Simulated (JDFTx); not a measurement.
# Run report: CdO, geometry relaxation (part 3 of 4)

CdO (P6₃mc, 4 atoms in the cell); Kohn-Sham DFT of a periodic cell, PBE, unnamed-code-NC-PBE, no spin polarisation (JDFTx 1.7.0 (patched build)); cutoff 1251.72 eV, 2×2×1 k-mesh, fermi-dirac of 0.05 eV. The structure derives from a Materials Project entry. The settings are looser than a standard set-up, so the numbers are not reference values.

Geometry of the input (Å; fractional positions):
```
3.6439  0.0000  0.0000
-1.8219  3.1557  0.0000
0.0000  0.0000  5.7285
Cd 0.3333  0.6667  0.9987
Cd 0.6667  0.3333  0.4987
O  0.3333  0.6667  0.3862
O  0.6667  0.3333  0.8862
```

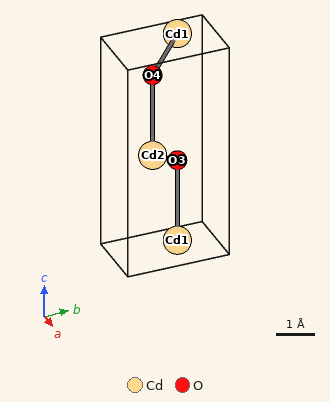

The input geometry (ball-and-stick view of the cell of the calculation, seen slightly off an axis; atoms are numbered from 1 in the order of the input).

### What the program printed, continued
```
# Ionic positions in cartesian coordinates:
ion Cd  -0.000000000074232   4.200660593288423   8.894618856632173 1
ion Cd   3.637878786354533   2.100330296640928   4.275991703610408 1
ion O  -0.000000000074232   4.200660593288423   3.898054631853111 1
ion O   3.637878786354533   2.100330296640928   8.516681784874876 1

# Forces in Cartesian coordinates:
force Cd  -0.000000000000000   0.000000000000000  -0.007966952342034 1
force Cd   0.000000000000000   0.000000000000000  -0.007966952342034 1
force O  -0.000000000000000   0.000000000000000   0.008033463868587 1
force O  -0.000000000000000  -0.000000000000000   0.008033463868587 1

# Energy components:
   Eewald =     -231.1065022249218828
       EH =      115.4593015179036826
     Eloc =     -360.1970388030713934
      Enl =        6.3358797457791169
      Exc =      -57.9073686306437736
 Exc_core =       16.4947839794284512
       KE =      142.9428001188421149
-------------------------------------
     Etot =     -367.9781442966836948
       TS =        0.0016511981260808
-------------------------------------
        F =     -367.9797954948097640

LatticeMinimize: Iter:   8  F: -367.979795494809764  |grad|_K:  1.718e-02  alpha:  1.000e+00  linmin: -4.743e-01

#--- Lowdin population analysis ---
# oxidation-state Cd +1.405 +1.405
# oxidation-state O -1.214 -1.214

-------- Electronic minimization -----------
Will mix electronic density at each iteration.
	FillingsUpdate:  mu: +0.343252019  nElectrons: 52.000000
	FillingsUpdate:  mu: +0.348255105  nElectrons: 52.000000
SCF: Cycle:  0   F: -366.794322686865712   dF: -1.886e+00   |Residual|: 1.376e+00   |deigs|: 9.161e-02
	FillingsUpdate:  mu: +0.339748324  nElectrons: 52.000000
SCF: Cycle:  1   F: -367.769902640120563   dF: -9.756e-01   |Residual|: 5.259e-01   |deigs|: 2.943e-02
	FillingsUpdate:  mu: +0.382546401  nElectrons: 52.000000
[... 13 further cycles ...]
SCF: Cycle: 15   F: -367.983918114226526   dF: -1.486e-10   |Residual|: 3.668e-06   |deigs|: 1.290e-06
	FillingsUpdate:  mu: +0.358066489  nElectrons: 52.000000
SCF: Cycle: 16   F: -367.983918114298660   dF: -7.213e-11   |Residual|: 2.815e-06   |deigs|: 5.733e-06
SCF: Converged (|Delta E|<1.000000e-09 for 2 iters).

Setting wave functions to eigenvectors of Hamiltonian
# Lattice vectors:
R =
[      7.30215     -3.65107            0  ]
[ -7.08077e-12      6.32384            0  ]
[            0            0      8.96121  ]
unit cell volume = 413.808

# Strain tensor in Cartesian coordinates:
[    0.0604395 -1.02835e-12            0  ]
[ -1.02829e-12    0.0604395            0  ]
[            0            0    -0.172196  ]

# Stress tensor in Cartesian coordinates [Eh/a0^3]:
[ -1.23918e-05            0            0  ]
[            0 -1.23918e-05            0  ]
[            0            0  8.75978e-05  ]

# Ionic positions in cartesian coordinates:
ion Cd  -0.000000000074784   4.215896398658053   8.531803622045452 1
ion Cd   3.651073380850685   2.107948199325486   4.051197865797992 1
ion O  -0.000000000074784   4.215896398658053   3.878578201652999 1
ion O   3.651073380850685   2.107948199325486   8.359183957900459 1

# Forces in Cartesian coordinates:
force Cd   0.000000000000000   0.000000000000000  -0.005726978521087 1
force Cd  -0.000000000000000  -0.000000000000000  -0.005726978521087 1
force O   0.000000000000000   0.000000000000000   0.005711564127303 1
force O  -0.000000000000000  -0.000000000000000   0.005711564127303 1

# Energy components:
   Eewald =     -232.7158528243284934
       EH =      114.5885786317808481
     Eloc =     -357.7539278007931216
      Enl =        6.3033955284804843
      Exc =      -57.9335749669237146
 Exc_core =       16.4947843808046741
       KE =      143.0341227325204727
-------------------------------------
     Etot =     -367.9824743184588556
       TS =        0.0014437958397830
-------------------------------------
        F =     -367.9839181142986604

LatticeMinimize: Iter:   9  F: -367.983918114298660  |grad|_K:  1.242e-02  alpha:  8.406e-01  linmin: -4.354e-01

#--- Lowdin population analysis ---
# oxidation-state Cd +1.423 +1.423
# oxidation-state O -1.231 -1.231

-------- Electronic minimization -----------
Will mix electronic density at each iteration.
	FillingsUpdate:  mu: +0.358066489  nElectrons: 52.000000
	FillingsUpdate:  mu: +0.346809165  nElectrons: 52.000000
SCF: Cycle:  0   F: -366.808223719869829   dF: -1.837e+00   |Residual|: 1.362e+00   |deigs|: 9.039e-02
	FillingsUpdate:  mu: +0.342222638  nElectrons: 52.000000
SCF: Cycle:  1   F: -367.771616028180574   dF: -9.634e-01   |Residual|: 5.182e-01   |deigs|: 3.044e-02
	FillingsUpdate:  mu: +0.380377048  nElectrons: 52.000000
[... 12 further cycles ...]
SCF: Cycle: 14   F: -367.985351149033249   dF: -5.367e-10   |Residual|: 5.091e-06   |deigs|: 6.324e-07
	FillingsUpdate:  mu: +0.360708924  nElectrons: 52.000000
SCF: Cycle: 15   F: -367.985351149296719   dF: -2.635e-10   |Residual|: 4.443e-06   |deigs|: 3.773e-06
SCF: Converged (|Delta E|<1.000000e-09 for 2 iters).

Setting wave functions to eigenvectors of Hamiltonian
# Lattice vectors:
R =
[      7.42136     -3.71068            0  ]
[ -9.42662e-12      6.42709            0  ]
[            0            0      8.65477  ]
unit cell volume = 412.813

# Strain tensor in Cartesian coordinates:
[    0.0777519 -1.36901e-12            0  ]
[ -1.36896e-12    0.0777519            0  ]
[            0            0    -0.200504  ]

# Stress tensor in Cartesian coordinates [Eh/a0^3]:
[  5.71335e-05            0            0  ]
[            0  5.71335e-05            0  ]
[            0            0 -2.34116e-05  ]

# Ionic positions in cartesian coordinates:
ion Cd  -0.000000000077293   4.284723844441375   8.143467145083845 1
ion Cd   3.710679697371802   2.142361922215974   3.816081522549233 1
ion O  -0.000000000077293   4.284723844441375   3.842525552255244 1
ion O   3.710679697371802   2.142361922215974   8.169911174789855 1

# Forces in Cartesian coordinates:
force Cd  -0.000000000000000   0.000000000000000   0.001572220815094 1
force Cd   0.000000000000000   0.000000000000000   0.001572220815094 1
force O   0.000000000000000   0.000000000000000  -0.001568070251814 1
force O  -0.000000000000000  -0.000000000000000  -0.001568070251814 1

# Energy components:
   Eewald =     -232.1363581650889216
       EH =      115.3298402089631338
     Eloc =     -359.1019050891084134
      Enl =        6.2635011180518338
      Exc =      -57.9516886692684992
 Exc_core =       16.4947835859805636
       KE =      143.1174601873424592
-------------------------------------
     Etot =     -367.9843668231278571
       TS =        0.0009843261688757
-------------------------------------
        F =     -367.9853511492967186

LatticeMinimize: Iter:  10  F: -367.985351149296719  |grad|_K:  5.529e-03  alpha:  4.809e-01  linmin:  2.428e-01

#--- Lowdin population analysis ---
# oxidation-state Cd +1.442 +1.442
# oxidation-state O -1.247 -1.247

-------- Electronic minimization -----------
Will mix electronic density at each iteration.
	FillingsUpdate:  mu: +0.360708924  nElectrons: 52.000000
	FillingsUpdate:  mu: +0.365079002  nElectrons: 52.000000
SCF: Cycle:  0   F: -367.922395371358618   dF: -1.041e-01   |Residual|: 3.207e-01   |deigs|: 5.398e-03
	FillingsUpdate:  mu: +0.366701434  nElectrons: 52.000000
SCF: Cycle:  1   F: -367.975142037794626   dF: -5.275e-02   |Residual|: 1.151e-01   |deigs|: 1.711e-03
	FillingsUpdate:  mu: +0.366797260  nElectrons: 52.000000
[... 9 further cycles ...]
SCF: Cycle: 11   F: -367.985614340331949   dF: -5.871e-10   |Residual|: 2.080e-05   |deigs|: 2.043e-06
	FillingsUpdate:  mu: +0.366590180  nElectrons: 52.000000
SCF: Cycle: 12   F: -367.985614340635891   dF: -3.039e-10   |Residual|: 1.048e-05   |deigs|: 1.976e-06
SCF: Converged (|Delta E|<1.000000e-09 for 2 iters).

Setting wave functions to eigenvectors of Hamiltonian
# Lattice vectors:
R =
[      7.35933     -3.67967            0  ]
[ -8.15013e-12      6.37337            0  ]
[            0            0      8.71685  ]
unit cell volume = 408.853

# Strain tensor in Cartesian coordinates:
[     0.068744 -1.18356e-12            0  ]
[ -1.18359e-12     0.068744            0  ]
[            0            0    -0.194769  ]

# Stress tensor in Cartesian coordinates [Eh/a0^3]:
[ -1.14638e-06            0            0  ]
[            0 -1.14638e-06            0  ]
[            0            0 -1.12416e-05  ]

# Ionic positions in cartesian coordinates:
ion Cd  -0.000000000075955   4.248912105118826   8.225637036491337 1
ion Cd   3.679665821367361   2.124456052555338   3.867211063600259 1
ion O  -0.000000000075955   4.248912105118826   3.846331223265398 1
ion O   3.679665821367361   2.124456052555338   8.204757196156475 1

# Forces in Cartesian coordinates:
force Cd   0.000000000000000   0.000000000000000  -0.001238191698047 1
force Cd  -0.000000000000000   0.000000000000000  -0.001238191698047 1
force O  -0.000000000000000  -0.000000000000000   0.001106360520861 1
force O   0.000000000000000   0.000000000000000   0.001106360520861 1

# Energy components:
   Eewald =     -233.1727690976767917
       EH =      114.5632368072577094
     Eloc =     -357.3086814556357353
      Enl =        6.2673083213680210
      Exc =      -57.9573043225668911
 Exc_core =       16.4947834406721938
       KE =      143.1289081366133757
-------------------------------------
     Etot =     -367.9845181699680552
       TS =        0.0010961706678282
-------------------------------------
        F =     -367.9856143406358910

LatticeMinimize: Iter:  11  F: -367.985614340635891  |grad|_K:  2.422e-03  alpha:  1.000e+00  linmin:  3.341e-01

#--- Lowdin population analysis ---
# oxidation-state Cd +1.440 +1.440
# oxidation-state O -1.246 -1.246

-------- Electronic minimization -----------
Will mix electronic density at each iteration.
	FillingsUpdate:  mu: +0.366590180  nElectrons: 52.000000
	FillingsUpdate:  mu: +0.367735101  nElectrons: 52.000000
SCF: Cycle:  0   F: -367.985595400094553   dF: -2.184e-04   |Residual|: 6.451e-03   |deigs|: 1.036e-04
	FillingsUpdate:  mu: +0.368331836  nElectrons: 52.000000
SCF: Cycle:  1   F: -367.985612417271000   dF: -1.702e-05   |Residual|: 3.847e-03   |deigs|: 5.041e-04
	FillingsUpdate:  mu: +0.367980201  nElectrons: 52.000000
[... 5 further cycles ...]
SCF: Cycle:  7   F: -367.985629516500353   dF: -5.448e-10   |Residual|: 3.329e-06   |deigs|: 5.248e-07
	FillingsUpdate:  mu: +0.368045809  nElectrons: 52.000000
SCF: Cycle:  8   F: -367.985629516645702   dF: -1.453e-10   |Residual|: 1.884e-06   |deigs|: 3.511e-07
SCF: Converged (|Delta E|<1.000000e-09 for 2 iters).

Setting wave functions to eigenvectors of Hamiltonian
# Lattice vectors:
R =
[      7.35439      -3.6772            0  ]
[ -8.05084e-12      6.36909            0  ]
[            0            0      8.70939  ]
unit cell volume = 407.955

# Strain tensor in Cartesian coordinates:
[    0.0680264 -1.16917e-12            0  ]
[ -1.16917e-12    0.0680264            0  ]
[            0            0    -0.195458  ]

# Stress tensor in Cartesian coordinates [Eh/a0^3]:
[ -9.30936e-06            0            0  ]
[            0 -9.30936e-06            0  ]
[            0            0  -1.9555e-05  ]

# Ionic positions in cartesian coordinates:
ion Cd  -0.000000000075850   4.246059068538680   8.207997105835220 1
ion Cd   3.677195019211231   2.123029534265314   3.853301087094453 1
ion O  -0.000000000075850   4.246059068538680   3.853639926915948 1
ion O   3.677195019211231   2.123029534265314   8.208335945656714 1

# Forces in Cartesian coordinates:
force Cd   0.000000000000000   0.000000000000000   0.000040068239084 1
force Cd  -0.000000000000000  -0.000000000000000   0.000040068239084 1
force O  -0.000000000000000  -0.000000000000000  -0.000014062335719 1
force O   0.000000000000000   0.000000000000000  -0.000014062335719 1

# Energy components:
   Eewald =     -233.3419443800705437
       EH =      114.4620930402920180
     Eloc =     -357.0428922639058555
      Enl =        6.2651805575407362
      Exc =      -57.9600230693452332
 Exc_core =       16.4947832295322385
       KE =      143.1382562285791380
-------------------------------------
     Etot =     -367.9845466573774502
       TS =        0.0010828592682360
-------------------------------------
        F =     -367.9856295166457016

LatticeMinimize: Iter:  12  F: -367.985629516645702  |grad|_K:  1.261e-03  alpha:  1.000e+00  linmin:  6.396e-02

#--- Lowdin population analysis ---
# oxidation-state Cd +1.441 +1.441
# oxidation-state O -1.246 -1.246

-------- Electronic minimization -----------
Will mix electronic density at each iteration.
	FillingsUpdate:  mu: +0.368045809  nElectrons: 52.000000
	FillingsUpdate:  mu: +0.366786241  nElectrons: 52.000000
SCF: Cycle:  0   F: -367.985594283116541   dF: +3.932e-05   |Residual|: 5.283e-03   |deigs|: 7.650e-07
	FillingsUpdate:  mu: +0.365992990  nElectrons: 52.000000
SCF: Cycle:  1   F: -367.985610317375517   dF: -1.603e-05   |Residual|: 4.503e-03   |deigs|: 6.521e-04
	FillingsUpdate:  mu: +0.366359500  nElectrons: 52.000000
[... 5 further cycles ...]
SCF: Cycle:  7   F: -367.985639110224042   dF: -3.357e-10   |Residual|: 5.851e-06   |deigs|: 6.019e-07
	FillingsUpdate:  mu: +0.366374245  nElectrons: 52.000000
SCF: Cycle:  8   F: -367.985639110307318   dF: -8.328e-11   |Residual|: 1.128e-06   |deigs|: 5.270e-07
SCF: Converged (|Delta E|<1.000000e-09 for 2 iters).

Setting wave functions to eigenvectors of Hamiltonian
# Lattice vectors:
R =
[      7.35889     -3.67945            0  ]
[ -8.14118e-12      6.37299            0  ]
[            0            0      8.72056  ]
unit cell volume = 408.978

# Strain tensor in Cartesian coordinates:
[    0.0686806 -1.18235e-12            0  ]
[ -1.18229e-12    0.0686806            0  ]
[            0            0    -0.194427  ]

# Stress tensor in Cartesian coordinates [Eh/a0^3]:
[ -6.44555e-07            0            0  ]
[            0 -6.44555e-07            0  ]
[            0            0 -7.61355e-06  ]

# Ionic positions in cartesian coordinates:
ion Cd  -0.000000000075946   4.248659863078254   8.218750040558589 1
ion Cd   3.679447373352341   2.124329931535057   3.858471251449714 1
ion O  -0.000000000075946   4.248659863078254   3.858350149558218 1
ion O   3.679447373352341   2.124329931535057   8.218628938667091 1

# Forces in Cartesian coordinates:
force Cd   0.000000000000000   0.000000000000000   0.000031661433333 1
force Cd   0.000000000000000   0.000000000000000   0.000031661433333 1
force O   0.000000000000000   0.000000000000000   0.000005533604159 1
force O  -0.000000000000000   0.000000000000000   0.000005533604159 1

# Energy components:
   Eewald =     -233.1589381114253570
       EH =      114.5668490267683808
     Eloc =     -357.3251088564722409
      Enl =        6.2679969876246826
      Exc =      -57.9567009586882094
 Exc_core =       16.4947831766027377
       KE =      143.1265823638702273
-------------------------------------
     Etot =     -367.9845363717197984
       TS =        0.0011027385874937
-------------------------------------
        F =     -367.9856391103073179

LatticeMinimize: Iter:  13  F: -367.985639110307318  |grad|_K:  4.117e-04  alpha:  1.000e+00  linmin: -8.547e-01

#--- Lowdin population analysis ---
# oxidation-state Cd +1.440 +1.440
# oxidation-state O -1.245 -1.245

-------- Electronic minimization -----------
Will mix electronic density at each iteration.
	FillingsUpdate:  mu: +0.366374245  nElectrons: 52.000000
	FillingsUpdate:  mu: +0.365994902  nElectrons: 52.000000
SCF: Cycle:  0   F: -367.985635344813943   dF: +4.195e-06   |Residual|: 1.794e-03   |deigs|: 1.910e-07
	FillingsUpdate:  mu: +0.365721185  nElectrons: 52.000000
SCF: Cycle:  1   F: -367.985637184508391   dF: -1.840e-06   |Residual|: 1.529e-03   |deigs|: 2.192e-04
	FillingsUpdate:  mu: +0.365845219  nElectrons: 52.000000
[... 3 further cycles ...]
SCF: Cycle:  5   F: -367.985640496019869   dF: -4.828e-10   |Residual|: 6.558e-06   |deigs|: 2.461e-06
	FillingsUpdate:  mu: +0.365844119  nElectrons: 52.000000
SCF: Cycle:  6   F: -367.985640496150211   dF: -1.303e-10   |Residual|: 3.689e-06   |deigs|: 4.190e-07
SCF: Converged (|Delta E|<1.000000e-09 for 2 iters).

Setting wave functions to eigenvectors of Hamiltonian
# Lattice vectors:
R =
[      7.35928     -3.67964            0  ]
[   -8.149e-12      6.37333            0  ]
[            0            0      8.72645  ]
unit cell volume = 409.298

# Strain tensor in Cartesian coordinates:
[    0.0687371 -1.18345e-12            0  ]
[ -1.18342e-12    0.0687371            0  ]
[            0            0    -0.193883  ]

# Stress tensor in Cartesian coordinates [Eh/a0^3]:
[  1.38399e-06            0            0  ]
[            0  1.38399e-06            0  ]
[            0            0  -2.6341e-06  ]

# Ionic positions in cartesian coordinates:
ion Cd  -0.000000000075954   4.248884675862867   8.224407331905880 1
ion Cd   3.679642066934896   2.124442337927359   3.861183107832465 1
ion O  -0.000000000075954   4.248884675862867   3.860851123975737 1
ion O   3.679642066934896   2.124442337927359   8.224075348049148 1

# Forces in Cartesian coordinates:
force Cd   0.000000000000000   0.000000000000000   0.000015317875213 1
force Cd  -0.000000000000000  -0.000000000000000   0.000015317875213 1
force O   0.000000000000000   0.000000000000000   0.000018691994242 1
force O  -0.000000000000000   0.000000000000000   0.000018691994242 1

# Energy components:
   Eewald =     -233.1091879772569087
       EH =      114.5915214876418133
     Eloc =     -357.3975614911212233
      Enl =        6.2692194455584813
      Exc =      -57.9555098745905610
 Exc_core =       16.4947831783623684
       KE =      143.1222078128432429
-------------------------------------
     Etot =     -367.9845274185627204
       TS =        0.0011130775874681
-------------------------------------
        F =     -367.9856404961502108

LatticeMinimize: Iter:  14  F: -367.985640496150211  |grad|_K:  1.760e-04  alpha:  1.000e+00  linmin: -6.983e-01

#--- Lowdin population analysis ---
# oxidation-state Cd +1.439 +1.439
# oxidation-state O -1.245 -1.245
```

Time and hardware: the PBE cell relaxation behind this (4 atoms in its input) took 5.4 min of wall time on one thread of Arm Neoverse V2. The command was `jdftx -c 1 -i CdO.in -o CdO.out`. The host was shared, so the time is rough.
